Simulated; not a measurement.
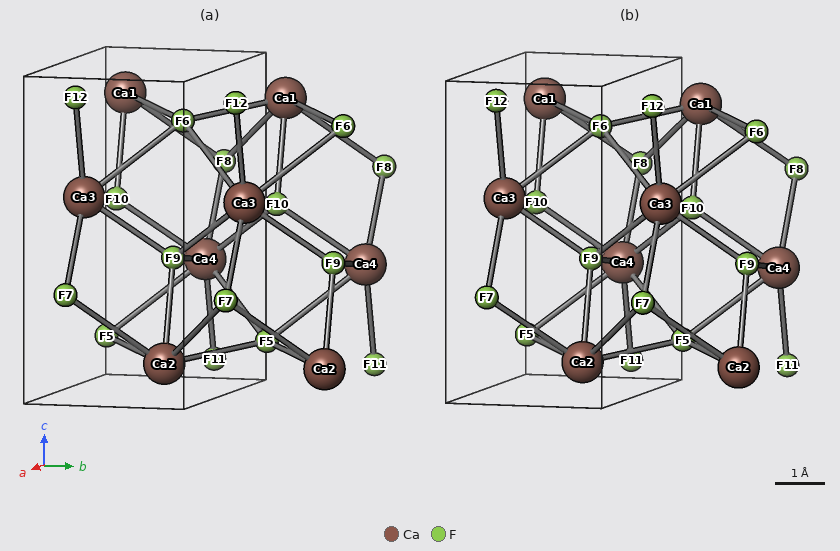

Left: crystalline CaF$_{2}$ (set up in Pnma). Right: the same structure after one change, at the same scale. A ball-and-stick model of the cell of the calculation, repeated 1 × 2 × 1 with one cell outlined, seen slightly off an axis.

Level of theory: DFT LDA, scalar-relativistic, plane waves, PAW. Set-up: plane-wave cutoff 420 eV; k-point mesh 4 × 6 × 4; occupations gaussian; smearing width 0.02 eV; no spin polarisation.

The crystal is put under a hydrostatic pressure of 8 GPa. Cell and atoms are relaxed at that pressure.

How do the computed properties respond?

The drawn cell changes as follows: a 5.796 → 5.654 Å (−2.5 %), b 3.479 → 3.387 Å (−2.6 %), c 6.836 → 6.724 Å (−1.6 %); the volume changes by −6.6 %. The largest moves relative to the cell, 0.040 Å, are those of F5, F6, F7 and F8. F5 goes along [−1 0 1]. By element the largest moves are F 0.040 Å, Ca 0.032 Å. Some distances before and after: Ca–F 2.653 → 2.543 Å, Ca–F 2.239 → 2.185 to 2.193 Å, Ca–F 2.288 → 2.245 Å, Ca–F 2.382 → 2.342 Å. The space group stays Pnma (No. 62). The energy rises by 17.6 meV per atom. The pressure goes from 0.0 to 8.0 GPa. The gap on the k-mesh: 7.99 eV before, 8.09 eV after.

Run times: of two of the runs behind this (inputs of 12 atoms), the shorter took 30 s of wall time and the longer 68 s, on 2 threads of virtual AMD Turin (Zen 5). Among them: LDA cell relaxation, 68 s. Launch command: `dft run input.yaml --threads 2 --pin off --max-ram 5120MiB --backend cpu --events-out ev --progress --plain --runs-dir out`. The hosts were shared, and the program was a development build.
